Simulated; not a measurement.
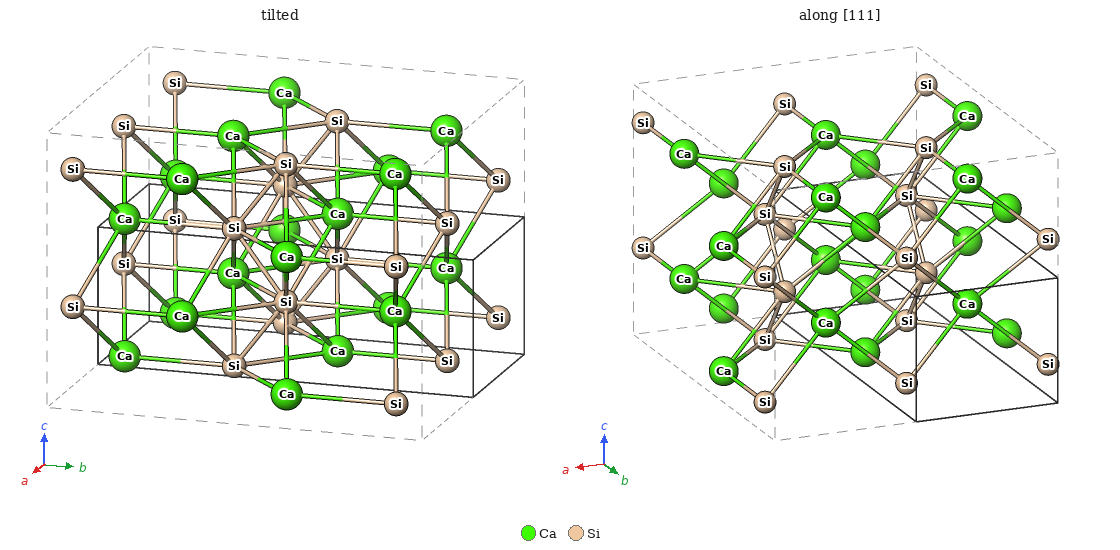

Figure: ball-and-stick view slightly off an axis and along [111]. The picture spans 2×1×2 cells, one conventional unit cell being drawn with solid lines.

- Chemical formula CaSi.
- Space group: Cmcm (No. 63). Lattice: base-centred orthorhombic.
- With Z = 4, the cell contains 4 Ca, 4 Si.
- The neighbours of Ca are seven Si. Every Si atom has seven Ca and two Si as neighbours.
- With all bonds counted the structure is a three-dimensional framework. Leaving out the bonds to Ca, what remains is Si chains along [001].

The model was built from a structure based on an entry of the Crystallography Open Database. Earlier steps of the study may have refined or changed the cell and positions. The program was used for an electronic-structure calculation on it.

Run time: the PBE single point behind this (4 atoms in its input) took 14 s (wall time) on one thread (processor not recorded). The program was a development build.
